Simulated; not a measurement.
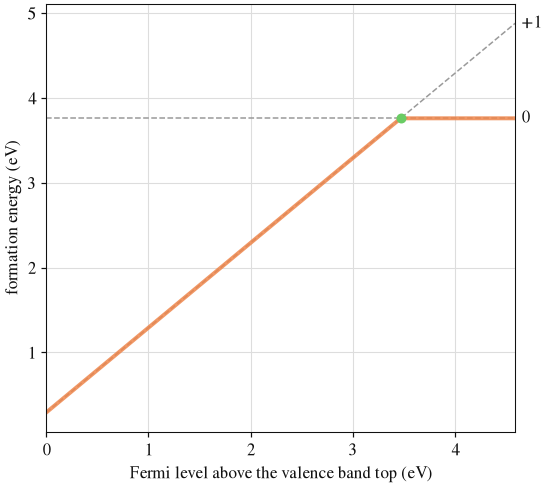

Plotted: formation energy of each charge state against the Fermi level for Ta on Zr in ZrSiO₄. The thick line follows the lowest charge state; the axis spans the host's computed gap.

Starting cell:
```
CELL_PARAMETERS angstrom
-3.33880 3.33880 3.01170
3.33880 -3.33880 3.01170
3.33880 3.33880 -3.01170
ATOMIC_POSITIONS crystal
Zr 0.00000 0.00000 0.00000
Zr 0.75000 0.25000 0.50000
Si 0.50000 0.50000 0.00000
Si 0.25000 0.75000 0.50000
O 0.13590 0.31970 0.81620
O 0.06970 0.75340 0.68380
O 0.06970 0.38590 0.31620
O 0.50340 0.31970 0.18380
O 0.68030 0.49660 0.81620
O 0.61410 0.93030 0.68380
O 0.24660 0.93030 0.31620
O 0.68030 0.86410 0.18380
```

Method: plane-wave DFT with PAW datasets, no spin-orbit coupling: charge states of a defect in a supercell, each relaxed, energies with the Fermi level at the host's valence band top, point-charge and alignment terms added, levels over that top; states with a carrier in a band of the host get no energy and no level, and a charge is named only where none of them lies lower; host gap over the whole zone. Level: PBE.

```tsv
setting	value
host atoms in supercell	36
wave cutoff	420 eV
k mesh	2×2×2
k shift	(0, 0, 0) (mesh steps)
xc grid	2
gaussian smearing	0.02 eV
start displacement	0 Å
electrons started on	no chosen atoms
host gap	4.591 eV
```

Question: Where do the charge transition levels lie?

Answer: The stable charge changes at 3.47 eV (+1/0) above the valence band top.

Question: Which charge is stable in p-type, intrinsic and n-type conditions?

Answer: Of the charges run, the lowest is +1 at the valence band top, +1 at mid-gap and 0 at the conduction band bottom, 4.59 eV higher.

Question: What is the formation energy at mid-gap?

Answer: With the Fermi level at mid-gap the formation energy is 2.6 eV against the elements' standard states.

Limits of the calculation: no random start, atoms held to the supercell's symmetry; small supercell.

Wall times with 36 atoms in the input: PBE single point, 3.6 s; PBE relaxation (2 runs), 17 to 35 s each. They ran on 8 threads of Arm Neoverse V1. Launch command: `dft run input.yaml --threads 8 --pin off --max-ram 16384MiB --backend cpu --events-out ev --progress --plain --runs-dir out`. Each time covers all that its run computed. The machines were shared, so the times are rough. The program was a development build.
